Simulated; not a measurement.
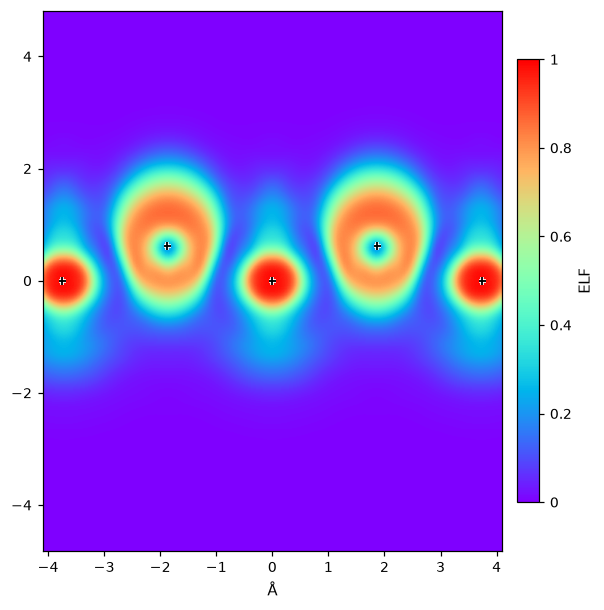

The electron localisation function on a plane through atoms (crosses mark nuclei in the plane).

Computed with DFT PBE+D3(BJ), scalar-relativistic, plane waves, PAW.

Candidates:
A. WC, a = 2.90 Å, b = 2.90 Å, c = 2.83 Å, α = 90.00°, β = 90.00°, γ = 120.00°. Space group P-6m2.
B. CoO (slab), a = 3.74 Å, b = 3.74 Å, c = 30.00 Å, α = 90.00°, β = 90.00°, γ = 90.00°. Changed on purpose from its base cell (biaxial strain +0.070, atoms relaxed); spin-polarised.
C. Te2W, a = 3.51 Å, b = 3.51 Å, c = 17.35 Å, α = 90.00°, β = 90.00°, γ = 120.00°. Space group P-6m2; a structure from a database of computed crystals, not necessarily the ambient phase.

Which candidate gave the map?

Answer. Candidate B: CoO on the (010) plane of the calculation cell, a cut from vacuum to vacuum, which holds Co and O. Co–O (1.97 Å): the ELF peaks at about 0.80 in the valence shell of O, 0.6 Å from its nucleus, and is about 0.15 at the midpoint; no shared electron pair shows on this line.

Wall times: PBE+D3(BJ) cell relaxation (2 runs, 2 to 3 atoms), 13 to 69 s each on 1 to 4 threads; PBE+D3(BJ) relaxation (4 atoms), 2.8 min on 2 threads. They ran on various Arm Neoverse and Intel Xeon processors. The times give a sense of scale, and aren't a controlled comparison. The hosts were shared with other jobs. The program was a development build.
